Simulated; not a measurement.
Consider MgF$_{2}$.

Space group P4_2/mnm; the calculation finds a residual pressure of about 5 GPa at this fixed cell.

```
CELL_PARAMETERS angstrom
4.62500 0.00000 0.00000
0.00000 4.62500 0.00000
0.00000 0.00000 3.05200
ATOMIC_POSITIONS crystal
Mg 0.00000 0.00000 0.00000
Mg 0.50000 0.50000 0.50000
F 0.30300 0.30300 0.00000
F 0.19700 0.80300 0.50000
F 0.69700 0.69700 0.00000
F 0.80300 0.19700 0.50000
```

Theory: DFT PBE, scalar-relativistic, plane waves, PAW.

Q: Which states lie at the band edges, or at the Fermi level if it is a metal?

A: It is gapped, with a Kohn–Sham gap of 7.1 eV on the k-point mesh. The top of the valence band: F 2p (over 95 %) by Löwdin projection on a minimal orbital set; in space F over 95 % and Mg little. The bottom of the conduction band: Mg 3s (75 %) and F 2s (20 %) by Löwdin projection on a minimal orbital set; in space F about 90 % and Mg about 10 %. The two measures disagree here: the projection uses a minimal set of atomic orbitals, while the spatial cells share out diffuse density by volume.

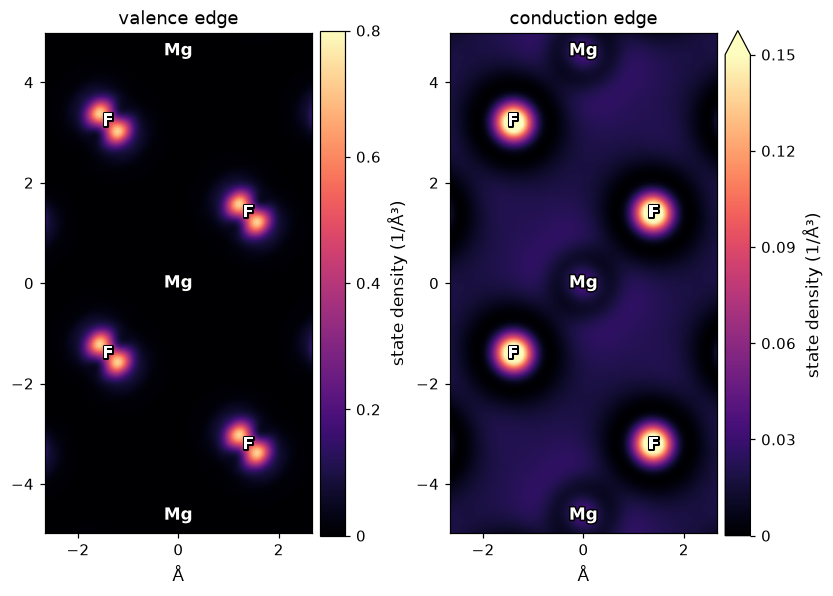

Computed densities of these states (windows −0.6 to 0.0 eV and +7.1 to +7.7 eV about the valence-band maximum) on the (001) plane of the conventional cell.

In a PAW calculation such maps are meaningful between the atoms, not at the nuclei.

Cost of the run: 4.7 s on 2 threads of Arm Neoverse N1, on a shared host, peak memory 0.34 GiB.
